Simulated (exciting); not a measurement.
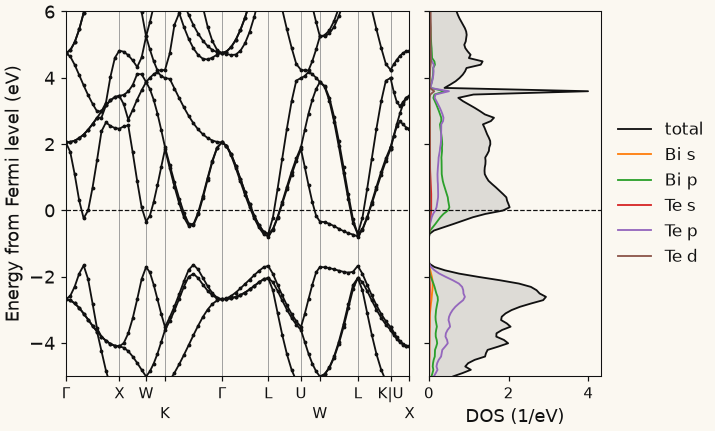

Band structure and density of states of rocksalt BiTe, space group Fm-3m (No. 225), 2 atoms in the primitive cell (cubic a = 6.470 Å). Method: OLYP, all-electron LAPW+lo, shipped species files, valence relativity iora*, collinear spin, ferromagnetic start that ends with little or no moment, no spin-orbit coupling, 5×5×5 k mesh, Gaussian smearing of 0.14 eV (exciting sodium). Energies are counted from the Fermi level. The partial curves are projected inside the muffin-tin spheres; the rest of the total lies in parts that aren't drawn and between the spheres.

A metal: bands cross the Fermi level along this path. At W the nearest levels lie 0.34 eV below and 3.87 eV above the Fermi level. The density of states is about 1.8 per eV and cell at the Fermi level (mean within 0.1 eV) and changes fast nearby: within 0.3 eV it runs from 0.89 to 2 per eV and cell.

Spin-orbit coupling is left out, which matters for Bi and Te. The k mesh is thin for a metal, so its Fermi level is uncertain. The k mesh is thin for a density of states, so fine features aren't converged. Bands are joined in order of energy, so crossings between the computed points show as kinks or gaps.

The OLYP band structure behind this (2 atoms in its input) took 2.3 min (wall time) on one thread of Intel Xeon Platinum 8375C (Ice Lake). Command: `OMP_NUM_THREADS=1 exciting_smp`. The host was shared with other jobs, which can slow a run.
